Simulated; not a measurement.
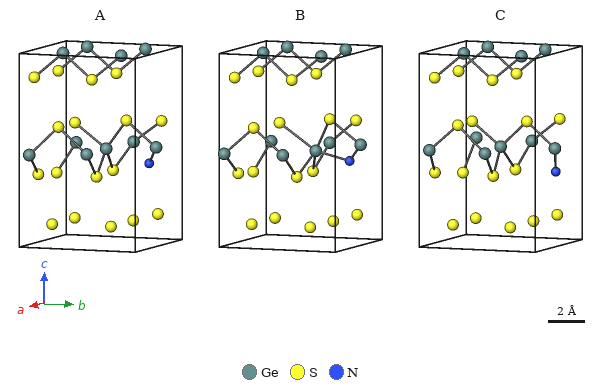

3 geometries from one relaxation of a defect cell of composition Ge₈S₁₆N (cell charge −1), in shuffled order. A ball-and-stick model of the cell of the calculation (origin shifted), seen slightly off an axis.

Case: N interstitial, charge -1, atoms relaxed at the host's cell.

The calculation used DFT PBE+D3(BJ), scalar-relativistic, plane waves, PAW. (plane-wave cutoff 420 eV; k-point mesh 2 × 2 × 2; occupations gaussian; smearing width 0.01 eV; mesh shifted by (0.5, 0.5, 0.5); no spin polarisation; atoms relaxed in a fixed cell; force threshold 0.025 eV/Å; at most 45 steps)

Q: Put them in the order of the run, from the start to the converged end.

A: C, A, B. They are steps 0, 7, 17, at +0.910 eV per cell of the calculation, +0.346 eV per cell of the calculation relative to the last. The energy falls by 0.910 eV per cell of the calculation in 15 accepted moves (17 points after the start). The largest force component goes from 1.6 to 0.015 eV/Å. The line search rejected the trial steps at points 4, 11 of the run, counted from 0. A Ge atom moves most: 0.88 Å roughly along [−1 3 −1]. Largest moves by element: Ge 0.88 Å, N 0.69 Å, S 0.54 Å. The lattice vectors keep their values. Some distances before and after: Ge–N 3.380 → 1.979 Å, Ge–S 2.225 → 2.609 Å, N–S 1.547 → 1.637 Å, Ge–S 2.352 → 2.263 Å. New near contacts form: Ge–N (3.38 → 1.98 Å). Bond angles that change, for instance: S–Ge–S 116.7° → 152.1°, S–Ge–N 110.6° → 84.7°, S–Ge–S 122.0° → 98.7°. The run took 2.3 min on 4 threads of Intel(R) Xeon(R) 6975P-C (Granite Rapids), on a shared host, peak memory 1.6 GiB.

Limits of the set-up: the periodic images lie only 7.0 Å apart, so the values are limited by the cell's size; the cell is charged, on a uniform background, and energies carry no finite-size correction.
